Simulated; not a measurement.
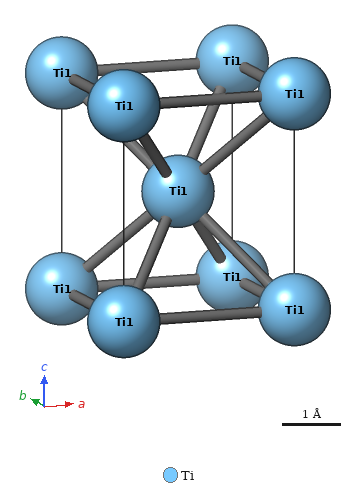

Fig. 1: The input geometry of the first run (ball-and-stick view of the cell 2 times as large as that of the calculation, set on its symmetry axes, seen slightly off an axis; atoms are numbered from 1 in the order of the input).

**Ti: a failed or faulty run and its cure**

System: Ti (I4/mmm, 1 atom in the cell).
Method of the first run: DFT, PBE, plane waves, PAW, PAW set soft_1.

The structure derives from an entry of the Crystallography Open Database. Text and figures count atoms from 1; the logs count them from 0 in places.

## Input file, the first run
```yaml
crystal:
  lattice:
    - [0.0, 2.2207192913, 1.9029343607]
    - [2.2207192913, 0.0, 1.9029343607]
    - [2.2207192913, 2.2207192913, 0.0]
  atoms:
    - { symbol: Ti, position: [0.0, 0.0, 0.0] }
basis:
  ecutwfc: 520.0
kpoints:
  mp_grid: { grid: [20, 20, 20] }
hamiltonian:
  xc: pbe
  pseudopotentials: { kind: paw, paw: { folder: soft_1 } }
scf:
  occupations: { method: gaussian, width: 0.15 }
  mixing_beta: 60
  max_iter: 50
output:
  forces: true
  eigenvalues: true
  stress: true
```

Command:
```bash
dft run input.yaml --threads 1 --pin off --max-ram 2048MiB --backend cpu --events-out ev --progress --plain --runs-dir out
```

Hardware: 1 thread of Arm Neoverse N1, 98 GiB of memory available, shared host.

## Output (the first run)
```
Error: YAML parse error: error: line 17 column 3: unknown field `mixing_beta`, expected one of max_iter, algorithm, n_extra_bands, self_checks, convergence, lower_state_search, omitted_lower_state_checks, lower_solution_reach, mixing, occupations, eigensolver, initial_density, exx
  --> <input>:17:3
   |
15 | scf:
16 |   occupations: { method: gaussian, width: 0.15 }
17 |   mixing_beta: 60
   |   ^ unknown field `mixing_beta`, expected one of max_iter, algorithm, n_extra_bands, self_checks, convergence, lower_state_search, omitted_lower_state_checks, lower_solution_reach, mixing, occupations, eigensolver, initial_density, exx
18 |   max_iter: 50
19 | output:
   |
```

Q: What went wrong, and how is the input to be mended?

A: A setting was made wrong on purpose: a keyword of another program (`scf.mixing_beta`). The program refused the input: “YAML parse error: error: line 17 column 3: unknown field `mixing_beta`, expected one of max_iter, algorithm, n_extra_bands, self_checks, convergence, lower_state_search, omitted_lower_state_checks, lower_solution_reach, mixing, occupations, eigensolver, initial_density, exx --> <input>:17:3 | 15 | scf: 16 | …”

A run of the same system that converges differs from this input as follows (lines with − go, lines with + come):
```diff
-  mixing_beta: 60
-  max_iter: 50
```

## Output, shortened to warnings, some set-up lines, iterations and results (the second run)
```
Basis set: ecut = 520 eV, 503 PW (Γ), exchange–correlation on 48×48×48 points (8 copies of the dense FFT grid, shifted against one another)
Symmetry: 16 space group operations
k-points: 641 of 8000
Initial density: superposition of atomic densities (chi_scale 0.1, normalization cell)
[...]
SCF iter   1: F=—  HF=-2499.759983 eV  |F-HF|=—  |Δ(HF+E_count)|=         —  Δρ=5.71e-2  dr2=6.68e-1  ethr=3.10e-3  ⟨swp⟩=4.3  Hψ=33330  notcnv=0
SCF iter   2: F=—  HF=-2499.591352 eV  |F-HF|=—  |Δ(HF+E_count)|=   1.69e-1  Δρ=2.26e-2  dr2=7.06e-2  ethr=3.10e-3  ⟨swp⟩=2.9  Hψ=17870  notcnv=0  defer=13
SCF iter   3: F=—  HF=-2499.564945 eV  |F-HF|=—  |Δ(HF+E_count)|=   2.64e-2  Δρ=5.55e-3  dr2=3.33e-3  ethr=5.88e-4  ⟨swp⟩=2.9  Hψ=12679  notcnv=0  defer=13
SCF iter   4: F=—  HF=-2499.564044 eV  |F-HF|=—  |Δ(HF+E_count)|=   9.01e-4  Δρ=8.82e-4  dr2=1.01e-4  ethr=2.77e-5  ⟨swp⟩=2.0  Hψ=9296  notcnv=0  defer=13
SCF iter   5: F=—  HF=-2499.564018 eV  |F-HF|=—  |Δ(HF+E_count)|=   2.65e-5  Δρ=9.68e-5  dr2=1.31e-6  ethr=8.40e-7  ⟨swp⟩=2.9  Hψ=10742  notcnv=0  defer=13
SCF iter   6: F=—  HF=-2499.564020 eV  |F-HF|=—  |Δ(HF+E_count)|=   2.55e-6  Δρ=1.07e-5  dr2=1.76e-8  ethr=8.33e-10  ⟨swp⟩=5.1  Hψ=29704  notcnv=0
SCF iter   7: F=-2499.564020 eV  HF=-2499.564020 eV  |F-HF|=5.14e-11  |Δ(HF+E_count)|=   4.05e-9  Δρ=8.70e-7  dr2=7.63e-11  ethr=1.46e-10  ⟨swp⟩=1.4  Hψ=19973  notcnv=0
SCF 1 converged in 7 iterations: F = -2499.564020 eV  dr2 = 7.63e-11
SCF converged after 7 iterations
Free energy (F): -2499.564020 eV
Harris-Foulkes:  -2499.564020 eV  (|F-HF|=5.14e-11)
Internal energy: -2499.537408 eV  (E = F + TS)
E sigma→0 (E₀):  -2499.550714 eV
Entropy (-TS):   -0.026612 eV (-26.612 meV/atom)
Fermi energy:    11.950506 eV
--- Per-component energies (eV) ---
  E_band       = -173.240601
  E_kinetic    = 279.232382
  E_local      = -915.240870  (includes V_loc(G=0)·N_el)
  E_nonlocal   = 60.308250
  E_hartree    = 360.132194
  E_xc         = -115.434934
  E_vxc        = -144.471853  (∫ρ·V_xc dr)
  E_paw        = -1041.854149  (= ΣΔE_a)
  E_vpaw       = -173.333057  (= ΣTr[D̂ρ^β])
  E_aug_tail   = -0.000030  (compensation charges beyond the density's cutoff)
  E_ewald      = -1126.680251
  E_smearing   = -0.026612  (= −TS)
  E_closure    = 0.000000  (closes the sum)
  Σ components = -2499.564020   (vs F -2499.564020, Δ=0.00e0)
--- Forces (eV/Å), atoms counted from 1 ---
  atom   1  Ti    -0.00000000     0.00000000     0.00000000
  max |Σ_I F_I| component: 2.47e-32 eV/Å
--- Stress (GPa, compression-positive) ---
       -8.369180       0.000000       0.000000
        0.000000      -8.369180       0.000000
        0.000000       0.000000      -5.100706
  P = ⅓ Tr σ = -7.2797 GPa (-72.797 kbar)
```

## The two runs side by side

| quantity | the first run | the second run |
| --- | --- | --- |
| outcome | refused | converged |
| free energy per atom (eV) | – | −2499.5640 |
| gap on the mesh (eV) | – | 0.00 |
| pressure (GPa) | – | −7.28 |
| volume per atom (Å³) | – | 18.77 |
| largest force (eV/Å) | – | 0.000 |
| SCF iterations | – | 7 |
| irreducible k-points | – | 641 |
| plane waves at Γ | – | 503 |

Notes on the second run: The cell is under a tension of 7.3 GPa at this level, so it is not at its volume of zero pressure.
